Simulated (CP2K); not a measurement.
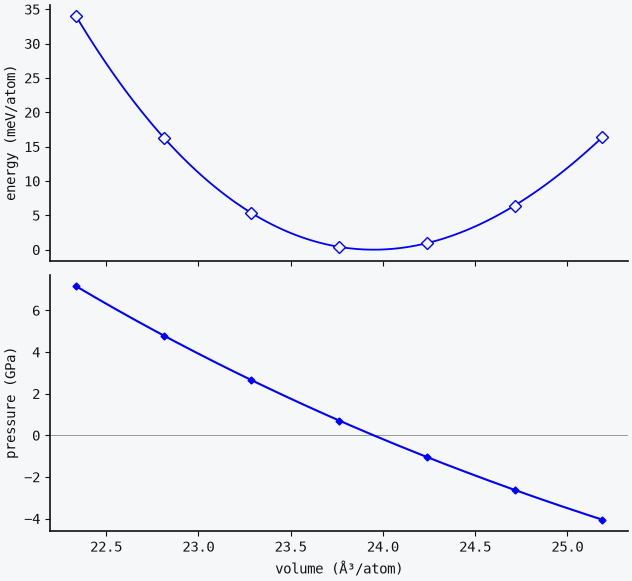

**Figure.** Energy and pressure against volume for ZrS₂, space group P-3m1 (No. 164).

A third-order Birch–Murnaghan fit gives V0 = 23.95 Å³/atom, B0 = 89.1 GPa and B′ = 4.1. The energy is 33.99 meV/atom at volume 22.34 Å³/atom and 16.36 meV/atom at 25.19 Å³/atom; the lowest computed point is at volume 23.76 Å³/atom (0.41 meV/atom). The pressure falls from 7.16 GPa at volume 22.34 Å³/atom to −4.05 GPa at 25.19 Å³/atom, and changes sign near 23.96 Å³/atom.

How it was computed, with CP2K 2026.2: DFT in Gaussian orbitals with a plane-wave density, no spin polarisation; energies at scaled volumes of the given cell, shape and fractions fixed, counted from the fit's minimum, third-order Birch-Murnaghan fit. Level: PBE.

```json
{"setting": "k mesh", "value": "8×8×5"}
{"setting": "occupations", "value": "Fermi–Dirac"}
{"setting": "smearing width", "value": "0.05 eV"}
{"setting": "potentials", "value": "GTH PBE with UZH TZVP basis"}
{"setting": "density cutoff", "value": "6123 eV"}
{"setting": "program settings", "value": "ngrids 5, basis sets Zr TZVP-MOLOPT-PBE-GTH-q12, basis sets S TZVP-MOLOPT-PBE-GTH-q6, cutoff ry 450 Ry, rel cutoff ry 60 Ry"}
```

Cell as given: a = 3.691 Å, b = 3.691 Å, c = 6.041 Å, α = 90.00°, β = 90.00°, γ = 120.00°; 3 atoms.

Limits of the calculation: the atomic fractions, and in a volume scan the shape, are frozen while scaling, which makes layered, chain and framework solids too stiff.

Run time: the PBE equation of state behind this (3 atoms in its input) took 4.4 min of wall time on one thread of Arm Neoverse V1. The host was shared, so the time is rough.
